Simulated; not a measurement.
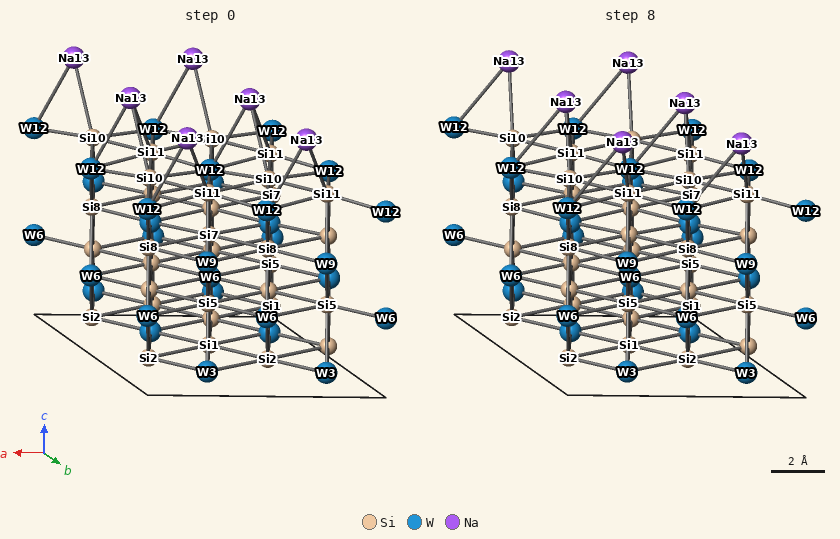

The structure of a slab of composition NaSi$_{8}$W$_{4}$ (cut from the I4/mmm phase) before (left) and after (right) a constrained relaxation, at one scale.

The picture is a ball-and-stick view of the 2 × 2 repeat of the cell, outlined in the plane, without the vacuum, seen from a free direction.

Case: Na put at a hollow Si-W-Si site. The slab is the (1 1 0) face of Si2W with Na on it. 6 atoms are held fixed.

All numbers below come from DFT PBEsol, scalar-relativistic, plane waves, PAW. Settings: plane-wave cutoff 420 eV; k-point mesh 7 × 7 × 1; occupations gaussian; smearing width 0.1 eV; no spin polarisation; dipole correction; atoms relaxed in a fixed cell; force threshold 0.03 eV/Å; at most 70 steps.

### What changed between the two?

The atom that moves furthest is the Na atom (0.60 Å at 75° to the normal (−c side)). By element the largest moves are Na 0.60 Å, W 0.03 Å, Si 0.03 Å. The cell doesn't change. Near-neighbour distances that change, for instance: Na–Si 3.127 → 2.934 Å, Na–W 3.294 → 3.444 Å, Si–Si 2.523 → 2.563 Å, Si–Si 2.657 → 2.623 Å. Over 7 accepted moves (8 points after the start) the energy falls by 34.5 meV per cell of the calculation. Largest force component left free by the constraints: 0.47 eV/Å at the start, 0.0067 eV/Å at the end. 1 step only repeated the SCF at the same geometry.

Limits of the set-up: the periodic images lie only 4.5 Å apart, so the values are limited by the cell's size.

The PBEsol relaxation behind this (13 atoms in its input) took 5.5 min of wall time on one thread of Intel Xeon Platinum 8488C (Sapphire Rapids), with a peak memory of 0.83 GiB. Command: `dft run input.yaml --threads 1 --pin off --max-ram 2560MiB --backend cpu --events-out ev --progress --plain --runs-dir out`. The host was shared, and the program was a development build.
